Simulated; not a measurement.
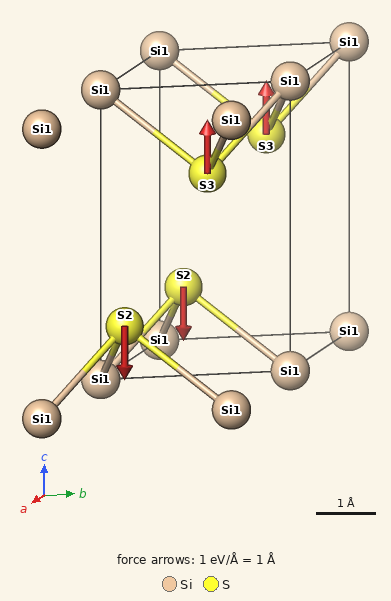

A changed version of a symmetric starting cell of SiS2 (made from another compound by putting Si in place of Sn), with the computed forces as red arrows. Besides, all lengths are scaled by −3.2 % (volume −9.3 %). Style: ball-and-stick. Shown: the cell of the calculation, repeated 2 × 1 × 1 with one cell outlined, slightly off an axis.

Level of theory: DFT PBE, scalar-relativistic, plane waves, PAW. (plane-wave cutoff 420 eV; k-point mesh 12 × 12 × 8; occupations gaussian; smearing width 0.02 eV; no spin polarisation)

### Where do the forces point?

The atoms keep their fractional coordinates. No relaxation follows. The starting cell wasn't computed here and needn't be at equilibrium, so the pressure needn't be due to the change alone. Some distances before and after: S–Si 2.411 → 2.335 Å. The space group stays P-3m1 (No. 164). The pressure is 3.1 GPa (not all of it need come from the change, since the unchanged cell can be under pressure at this level too). The principal stresses (compression positive) are 6.6 GPa along c and 1.4 GPa across it. The largest forces, 0.95 eV/Å, act on S2 and S3; on S2 it points along −c.

Cost: the PBE single point behind this (3 atoms in its input) took 4.9 s (wall time) on one thread (processor not recorded). The command was `dft run input.yaml --threads 1 --pin off --max-ram 1331MiB --backend cpu --events-out ev --progress --plain --runs-dir out`. The program was a development build.
